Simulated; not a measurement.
Input

```
crystal:
  lattice:
    - [2.1839935596, -2.1839935596, 0.0]
    - [2.1839935596, 0.0, -2.1839935596]
    - [9.4641176912, 8.371902512, 8.371902512]
  atoms:
    - { symbol: Al, position: [0.6562534733, 0.6562534733, 0.0624666667] }
    - { symbol: Al, position: [-0.14932986, -0.14932986, 0.8958] }
    - { symbol: Al, position: [0.2951368067, 0.2951368067, 0.2291333333] }
    - { symbol: Al, position: [0.5729034733, 0.5729034733, 0.5624666667] }
    - { symbol: Al, position: [-0.06597986, -0.06597986, 0.3958] }
    - { symbol: Al, position: [0.2117868067, 0.2117868067, 0.7291333333] }
    - { symbol: "N", position: [0.5937409733, 0.5937409733, 0.4374666667] }
    - { symbol: "N", position: [0.95485764, 0.95485764, 0.2708] }
    - { symbol: "N", position: [0.2326243067, 0.2326243067, 0.6041333333] }
    - { symbol: "N", position: [0.5103909733, 0.5103909733, 0.9374666667] }
    - { symbol: "N", position: [-0.12849236, -0.12849236, 0.7708] }
    - { symbol: "N", position: [0.3159743067, 0.3159743067, 0.1041333333] }
basis:
  ecutwfc: 420
kpoints:
  mp_grid: { grid: [8, 8, 2] }
hamiltonian:
  xc: pbe
scf:
  occupations: { method: gaussian, width: 0.05 }
output:
  forces: true
  stress: true
  eigenvalues: true
  write_density: true
  write_potential: true
  elf: true
  volumetric_format: npy
```

Launched as:

```sh
dft run input.yaml --threads 2 --pin off --max-ram 5120MiB --backend cpu --events-out ev --progress --plain --runs-dir out
```

Below, planes, directions and counts refer to the conventional cell (a = 5.35 Å, b = 3.09 Å, c = 15.16 Å, α = 90.00°, β = 93.37°, γ = 90.00°).

Space group Cm; a cell that goes back to a database of computed crystals (as listed there, or changed since), not necessarily the ambient phase; not relaxed (largest force 1.6 eV/Å); computed pressure about 4 GPa in this cell.

Level of theory: DFT PBE, scalar-relativistic, plane waves, PAW.

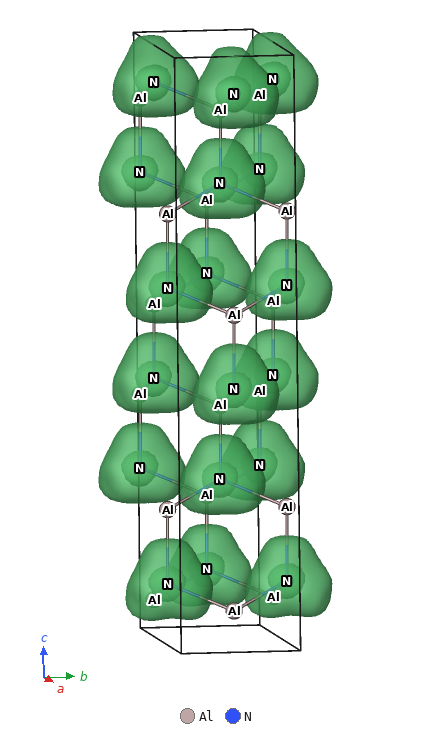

AlN. Isosurface of the electron localisation function at 0.7 (green), seen slightly off an axis. Only the valence region is drawn (cores and ρ < 0.01 e/Å³ removed). Sticks mark near contacts.

**Describe the localisation domains.**

The surface consists of twelve regions on N in which the atom's valence shell and bonds are merged, counted in one cell of 24 atoms. Regions shared between cells count once.

Values along some short contacts:
Al–N (1.89 Å): the ELF peaks at about 0.90 between the atoms, as expected for a shared but strongly polarised pair. Al–N (2.09 Å): the ELF peaks at about 0.85 in the valence shell of N, 0.8 Å from its nucleus, and is about 0.85 at the midpoint.

Time and hardware: the PBE single point behind this (12 atoms in its input) took 9.2 s (wall time) on 2 threads of Intel Xeon Platinum 8259CL (Skylake/Cascade Lake), with a peak memory of 0.5 GiB. The host was shared with other jobs. The program was a development build.
